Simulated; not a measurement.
## What a change does: single-point calculation on Al9O

System: Al9O (slab, 10 atoms in the cell).
Method of the first run: DFT, PBE, plane waves, PAW, PAW set soft_1, no spin polarisation.

The structure derives from a Materials Project entry. Text and figures count atoms from 1; the logs count them from 0 in places.

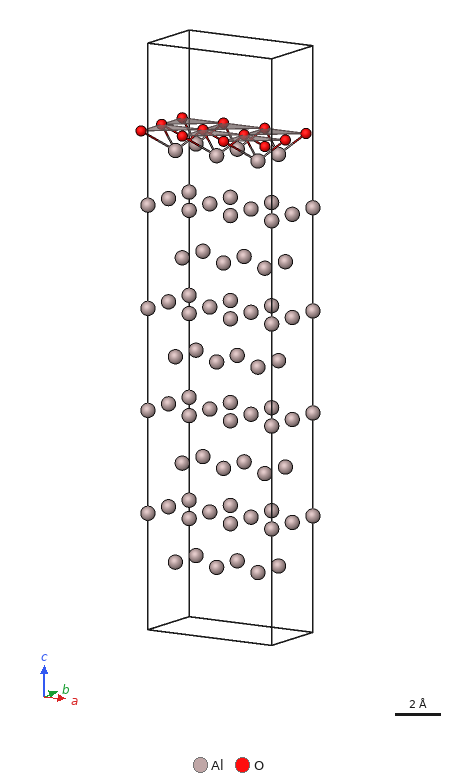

Fig. 1: The structure (polyhedral view of the 3 × 2 repeat of the cell, with the vacuum cut short, seen slightly off an axis; polyhedra are completed across the faces of the cell). An atom can appear more than once, as a periodic image.

The input, the first run:
```yaml
crystal:
  lattice:
    - [2.8535431555, 0.0, 0.0]
    - [-1.4267715777, 2.4712408634, 0.0]
    - [0.0, 0.0, 34.2605579378]
  atoms:
    - { symbol: Al, position: [0.3333333333, 0.6666666667, 0.116752331] }
    - { symbol: Al, position: [0.0, 0.0, 0.1852090283] }
    - { symbol: Al, position: [0.6666666667, 0.3333333333, 0.2536657256] }
    - { symbol: Al, position: [0.0, 0.0, 0.3221224229] }
    - { symbol: Al, position: [0.3333333333, 0.6666666667, 0.3899858424] }
    - { symbol: Al, position: [0.0, 0.0, 0.457816857] }
    - { symbol: Al, position: [0.6666666667, 0.3333333333, 0.5268325032] }
    - { symbol: Al, position: [0.0, 0.0, 0.5950901729] }
    - { symbol: Al, position: [0.3333333333, 0.6666666667, 0.6643370484] }
    - { symbol: O, position: [0.8333333333, 1.0, 0.6927499246] }
basis:
  ecutwfc: 420
kpoints:
  mp_grid: { grid: [9, 9, 1] }
hamiltonian:
  xc: pbe
  pseudopotentials: { kind: paw, paw: { folder: soft_1 } }
scf:
  occupations: { method: gaussian, width: 0.1 }
output:
  forces: true
  eigenvalues: true
efield:
  axis: 3
  dipole_correction: true
  ramp_width: 0.04
```

Launched with:
```bash
dft run input.yaml --threads 1 --pin off --max-ram 3072MiB --backend cpu --events-out ev --progress --plain --runs-dir out
```

Hardware: 1 thread of Intel Xeon (Sapphire Rapids), 16 GiB of memory available, shared host.

Output, shortened to warnings, some set-up lines, iterations and results (the first run):
```
Basis set: ecut = 420 eV, 4735 PW (Γ), exchange–correlation on 40×40×480 points (8 copies of the dense FFT grid, shifted against one another)
Symmetry: 1 space group operations
k-points: 41 of 81 (time reversal used)
Initial density: superposition of atomic densities (neutral atoms: chi_scale 0, normalization atom)
[...]
SCF iter   1: F=—  HF=-5407.659517 eV  |F-HF|=—  |Δ(HF+E_count)|=         —  Δρ=5.84e-2  dr2=2.24e1  ethr=3.10e-3  p=0.000 e·Å  D=9.84e-8 V/Å  ΔV_dip=-0.00 eV  …
SCF iter   2: F=—  HF=-5409.419140 eV  |F-HF|=—  |Δ(HF+E_count)|=    1.76e0  Δρ=1.27e-1  dr2=2.23e2  ethr=3.10e-3  p=-0.217 e·Å  D=-1.63e-1 V/Å  ΔV_dip=5.58 eV  …
SCF iter   3: F=—  HF=-5405.725264 eV  |F-HF|=—  |Δ(HF+E_count)|=    3.69e0  Δρ=2.93e-2  dr2=9.67e0  ethr=3.10e-3  p=-0.018 e·Å  D=-1.33e-2 V/Å  ΔV_dip=0.45 eV  …
SCF iter   4: F=—  HF=-5405.006381 eV  |F-HF|=—  |Δ(HF+E_count)|=   7.19e-1  Δρ=1.32e-2  dr2=2.49e0  ethr=3.10e-3  p=-0.074 e·Å  D=-5.51e-2 V/Å  ΔV_dip=1.89 eV  …
SCF iter   5: F=—  HF=-5404.876792 eV  |F-HF|=—  |Δ(HF+E_count)|=   1.30e-1  Δρ=5.15e-3  dr2=8.70e-1  ethr=3.10e-3  p=-0.091 e·Å  D=-6.85e-2 V/Å  ΔV_dip=2.35 eV  …
SCF iter   6: F=—  HF=-5404.817165 eV  |F-HF|=—  |Δ(HF+E_count)|=   5.96e-2  Δρ=9.07e-4  dr2=1.13e-2  ethr=2.64e-3  p=-0.134 e·Å  D=-1.00e-1 V/Å  ΔV_dip=3.44 eV  …
SCF iter   7: F=—  HF=-5404.826777 eV  |F-HF|=—  |Δ(HF+E_count)|=   9.61e-3  Δρ=2.20e-3  dr2=1.16e-1  ethr=3.42e-5  p=-0.140 e·Å  D=-1.05e-1 V/Å  ΔV_dip=3.58 eV  …
SCF iter   8: F=—  HF=-5404.819733 eV  |F-HF|=—  |Δ(HF+E_count)|=   7.04e-3  Δρ=2.58e-4  dr2=1.55e-3  ethr=3.42e-5  p=-0.129 e·Å  D=-9.69e-2 V/Å  ΔV_dip=3.32 eV  …
SCF iter   9: F=—  HF=-5404.819706 eV  |F-HF|=—  |Δ(HF+E_count)|=   2.65e-5  Δρ=2.10e-4  dr2=1.16e-3  ethr=4.70e-6  p=-0.130 e·Å  D=-9.70e-2 V/Å  ΔV_dip=3.32 eV  …
SCF iter  10: F=—  HF=-5404.819619 eV  |F-HF|=—  |Δ(HF+E_count)|=   8.76e-5  Δρ=2.26e-5  dr2=2.35e-6  ethr=3.52e-6  p=-0.128 e·Å  D=-9.60e-2 V/Å  ΔV_dip=3.29 eV  …
SCF iter  11: F=—  HF=-5404.819643 eV  |F-HF|=—  |Δ(HF+E_count)|=   2.41e-5  Δρ=9.39e-6  dr2=6.63e-7  ethr=7.13e-9  p=-0.128 e·Å  D=-9.60e-2 V/Å  ΔV_dip=3.29 eV  …
SCF iter  12: F=-5404.819643 eV  HF=-5404.819643 eV  |F-HF|=1.35e-9  |Δ(HF+E_count)|=   2.36e-8  Δρ=1.57e-6  dr2=2.03e-8  ethr=3.03e-10  p=-0.128 e·Å  D=-9.60e-2 V/Å  …
SCF 1 converged in 12 iterations: F = -5404.819643 eV  dr2 = 2.03e-8
SCF converged after 12 iterations
Free energy (F): -5404.819643 eV
Harris-Foulkes:  -5404.819643 eV  (|F-HF|=1.35e-9)
Internal energy: -5404.793525 eV  (E = F + TS)
E sigma→0 (E₀):  -5404.806584 eV
Entropy (-TS):   -0.026118 eV (-2.612 meV/atom)
Fermi energy:    2.963858 eV
Dipole field:    D = -0.096018 V/Å  (p = -0.128198 e·Å, saw-weighted, corrected)
Work function:   Φ+ = 7.3708 eV   Φ− = 4.0812 eV
Levels:          The Fermi level and band energies are counted from a zero that moves with the ramp; work functions are not
--- Per-component energies (eV) ---
  E_band       = -72.053917
  E_kinetic    = 372.815214
  E_local      = -8784.147745  (includes V_loc(G=0)·N_el)
  E_nonlocal   = 142.797523
  E_hartree    = 4310.215337
  E_xc         = -410.498595
  E_vxc        = -353.372285  (∫ρ·V_xc dr)
  E_paw        = -4387.584967  (= ΣΔE_a)
  E_vpaw       = -74.983775  (= ΣTr[D̂ρ^β])
  E_aug_tail   = 0.000745  (compensation charges beyond the density's cutoff)
  E_efield     = 0.006155  (sawtooth field / dipole correction)
  E_vefield    = 4.404432  (∫n·V_field dr)
  E_ewald      = 3351.602810
  E_smearing   = -0.026118  (= −TS)
  E_closure    = -0.000000  (closes the sum)
  Σ components = -5404.819643   (vs F -5404.819643, Δ=0.00e0)
--- Forces (eV/Å), atoms counted from 1 ---
  atom   1  Al    -0.00224432     0.00027788    -0.06894663
  atom   2  Al     0.00308888    -0.00096181     0.03990402
  atom   3  Al     0.00165353     0.00088878    -0.04677648
  atom   4  Al    -0.00092866     0.00079391     0.02603878
  atom   5  Al     0.00504798     0.00201894     0.01115000
  atom   6  Al    -0.02030413    -0.00109284     0.12217123
  atom   7  Al     0.00303442    -0.00122371    -0.16737300
  atom   8  Al     0.11536469    -0.00196162     0.05993524
  atom   9  Al    -4.41081074    -3.48442866     0.02327926
  atom  10  O      4.30609821     3.48568855     0.00058649
  max |Σ_I F_I| component: 3.11e-5 eV/Å
```

The input of the second run differs as follows (lines with − go, lines with + come):
```diff
-    - { symbol: Al, position: [0.6666666667, 0.3333333333, 0.2536657256] }
+    - { symbol: Al, position: [0.6666666667, 0.3333333334, 0.2536657256] }
-    - { symbol: Al, position: [0.6666666667, 0.3333333333, 0.5268325032] }
+    - { symbol: Al, position: [0.6666666667, 0.3333333334, 0.5268325032] }
-    - { symbol: O, position: [0.8333333333, 1.0, 0.6927499246] }
+    - { symbol: O, position: [0.6666666667, 0.8333333334, 0.70502629] }
-  ecutwfc: 420
+  ecutwfc: "18.4 Ry"
```

Predict how the results change.

With the same functional and potentials, the second run lies 412.0 meV per atom higher (other lines of the input change too). The largest force goes from 5.621 to 3.183 eV/Å. The SCF takes 16 iterations against 12. The irreducible k-points go from 41 to 25. The plane waves at Γ go from 4735 to 2213. On the same kind of shared host the second run took about 0.44 times as long.

Output, shortened to warnings, some set-up lines, iterations and results (the second run):
```
Warning: basis.ecutwfc = 250.34475346308957 eV is below the records' recommended 420 eV, and the density's cutoff is lower with it unless basis.ecutrho_ratio is high enough to keep the records' density cutoff: compare with a run at a higher cutoff
Basis set: ecut = 250.34475346308957 eV, 2213 PW (Γ), exchange–correlation on 30×30×360 points (8 copies of the dense FFT grid, shifted against one another)
Symmetry: 2 space group operations
k-points: 25 of 81 (time reversal used)
Initial density: superposition of atomic densities (neutral atoms: chi_scale 0, normalization atom)
[...]
SCF iter   1: F=—  HF=-5404.237706 eV  |F-HF|=—  |Δ(HF+E_count)|=         —  Δρ=5.50e-2  dr2=4.46e1  ethr=3.10e-3  p=0.000 e·Å  D=1.08e-6 V/Å  ΔV_dip=-0.00 eV  …
SCF iter   2: F=—  HF=-5416.712028 eV  |F-HF|=—  |Δ(HF+E_count)|=    1.25e1  Δρ=1.88e-1  dr2=1.11e3  ethr=3.10e-3  p=-0.430 e·Å  D=-3.22e-1 V/Å  ΔV_dip=11.04 eV  …
SCF iter   3: F=—  HF=-5402.998075 eV  |F-HF|=—  |Δ(HF+E_count)|=    1.37e1  Δρ=4.24e-2  dr2=3.29e1  ethr=3.10e-3  p=-0.023 e·Å  D=-1.73e-2 V/Å  ΔV_dip=0.59 eV  …
SCF iter   4: F=—  HF=-5401.060243 eV  |F-HF|=—  |Δ(HF+E_count)|=    1.94e0  Δρ=1.82e-2  dr2=9.75e0  ethr=3.10e-3  p=-0.154 e·Å  D=-1.16e-1 V/Å  ΔV_dip=3.96 eV  …
SCF iter   5: F=—  HF=-5400.720922 eV  |F-HF|=—  |Δ(HF+E_count)|=   3.39e-1  Δρ=5.59e-3  dr2=8.89e-1  ethr=3.10e-3  p=-0.194 e·Å  D=-1.45e-1 V/Å  ΔV_dip=4.97 eV  …
[... 7 lines ...]
SCF iter  13: F=—  HF=-5400.700003 eV  |F-HF|=—  |Δ(HF+E_count)|=   2.22e-5  Δρ=3.49e-5  dr2=2.99e-5  ethr=3.47e-7  p=-0.211 e·Å  D=-1.58e-1 V/Å  ΔV_dip=5.41 eV  …
SCF iter  14: F=—  HF=-5400.699229 eV  |F-HF|=—  |Δ(HF+E_count)|=   7.74e-4  Δρ=2.50e-5  dr2=2.95e-6  ethr=9.06e-8  p=-0.211 e·Å  D=-1.58e-1 V/Å  ΔV_dip=5.41 eV  …
SCF iter  15: F=—  HF=-5400.699229 eV  |F-HF|=—  |Δ(HF+E_count)|=   4.28e-7  Δρ=9.08e-6  dr2=3.23e-7  ethr=8.94e-9  p=-0.211 e·Å  D=-1.58e-1 V/Å  ΔV_dip=5.41 eV  …
SCF iter  16: F=-5400.699229 eV  HF=-5400.699229 eV  |F-HF|=3.84e-8  |Δ(HF+E_count)|=   1.68e-9  Δρ=3.83e-6  dr2=4.62e-8  ethr=3.03e-10  p=-0.211 e·Å  D=-1.58e-1 V/Å  …
SCF 1 converged in 16 iterations: F = -5400.699229 eV  dr2 = 4.62e-8
SCF converged after 16 iterations
Free energy (F): -5400.699229 eV
Harris-Foulkes:  -5400.699229 eV  (|F-HF|=3.84e-8)
Internal energy: -5400.668234 eV  (E = F + TS)
E sigma→0 (E₀):  -5400.683731 eV
Entropy (-TS):   -0.030994 eV (-3.099 meV/atom)
Fermi energy:    2.516384 eV
Dipole field:    D = -0.157773 V/Å  (p = -0.210651 e·Å, saw-weighted, corrected)
Work function:   Φ+ = 9.4732 eV   Φ− = 4.0680 eV
Levels:          The Fermi level and band energies are counted from a zero that moves with the ramp; work functions are not
--- Per-component energies (eV) ---
  E_band       = -72.371288
  E_kinetic    = 373.721281
  E_local      = -8135.872072  (includes V_loc(G=0)·N_el)
  E_nonlocal   = 137.440767
  E_hartree    = 3985.260111
  E_xc         = -410.762468
  E_vxc        = -353.661906  (∫ρ·V_xc dr)
  E_paw        = -4384.321841  (= ΣΔE_a)
  E_vpaw       = -71.086981  (= ΣTr[D̂ρ^β])
  E_aug_tail   = 0.003712  (compensation charges beyond the density's cutoff)
  E_efield     = 0.016618  (sawtooth field / dipole correction)
  E_vefield    = 6.553458  (∫n·V_field dr)
  E_ewald      = 3033.845659
  E_smearing   = -0.030994  (= −TS)
  E_closure    = 0.000000  (closes the sum)
  Σ components = -5400.699229   (vs F -5400.699229, Δ=0.00e0)
--- Forces (eV/Å), atoms counted from 1 ---
  atom   1  Al    -0.00078827    -0.00045511    -0.11666335
  atom   2  Al    -0.00137570    -0.00079426     0.03959786
  atom   3  Al     0.00259545     0.00149848    -0.03389712
  atom   4  Al    -0.00647251    -0.00373691     0.01054299
  atom   5  Al     0.00989597     0.00571344     0.01440776
  atom   6  Al    -0.00777291    -0.00448769     0.15870463
  atom   7  Al    -0.00529387    -0.00305642    -0.22243263
  atom   8  Al     0.08143137     0.04701442     0.24345375
  atom   9  Al    -2.75166115    -1.58867231    -0.19438710
  atom  10  O      2.67939568     1.54694982     0.10065414
  max |Σ_I F_I| component: 4.59e-5 eV/Å
```

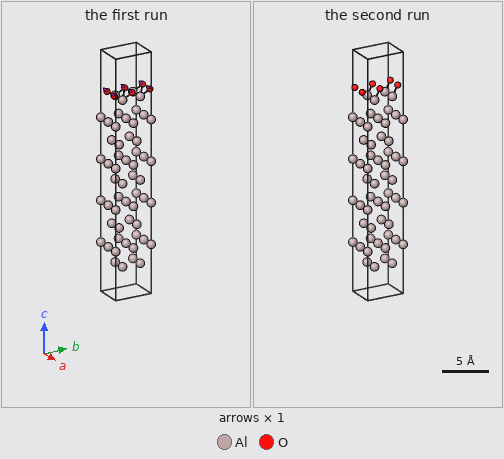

Fig. 2: The two input geometries at one scale (ball-and-stick view of the 2 × 2 repeat of the cell, with the vacuum cut short, seen slightly off an axis). The pink arrows on the first give the shifts of the atoms relative to the cell, at true length. The largest move is that of the O atom, 0.63 Å. Al stays in place. The cell doesn't change. Among the contacts that change: Al–O 1.972 → 2.587 Å, Al–O 2.290 → 2.587 Å, Al–O 1.591 → 1.619 Å.

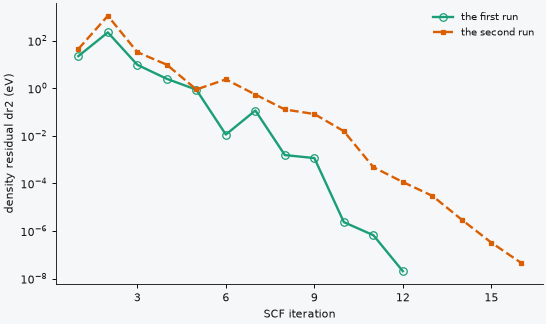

Fig. 3: Convergence of the two runs: density residual dr2 against the SCF iteration. The first run takes 12 iterations in all, and the second run takes 16.

The two runs side by side:

```csv
quantity,the first run,the second run
outcome,converged,converged
free energy per atom (eV),−540.4820,−540.0699
"energy per atom, smearing taken to zero (eV)",−540.4807,−540.0684
gap on the mesh (eV),0.00,0.00
largest force (eV/Å),5.621,3.183
SCF iterations,12,16
irreducible k-points,41,25
plane waves at Γ,4735,2213
wall time (shared host),16 s,7.2 s
```

For both runs: The cell holds an odd number of electrons but the run has no spin polarisation. For the second run: These settings are looser than, or depart from, a standard set-up, so the numbers are not reference values for this system. Warnings: the cutoff is below the recommended one.
